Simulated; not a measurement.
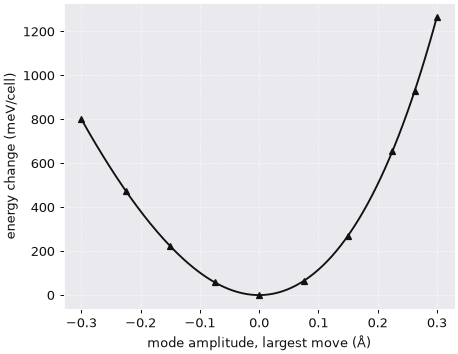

Plotted: energy change against mode amplitude.

Calculation: a normal mode of the cell frozen into a crystal at growing amplitude, by plane-wave density functional theory with PAW datasets, free energies less that of the undisturbed cell, pressure positive in compression; scalar-relativistic. Level: PBE, no spin polarisation.

### For which of these solids was it computed?
A. ZnS, P6_3mc (No. 186), 20.2 Å³/atom
B. CoSi₂, Fm-3m (No. 225), 12.8 Å³/atom
C. W₃N₄, Pm-3m (No. 221), 10.7 Å³/atom

B, CoSi₂: energy change from 0.0 meV/cell to 1266.2 meV/cell. The others give: W₃N₄, energy change from −221.4 meV/cell to 0.0 meV/cell; ZnS, energy change from 0.0 meV/cell to 42.5 meV/cell.

For CoSi₂, limits of the calculation: no spin polarisation, a magnetic state may lie lower.

Cost: 28 of the runs behind this (PBE single point; inputs of 3 to 8 atoms) took 5.2 s to 2.1 min of wall time each (median 25 s), on 1 to 2 threads of various AMD EPYC and Intel Xeon processors. The hosts were shared, so the times are rough. The program was a development build.
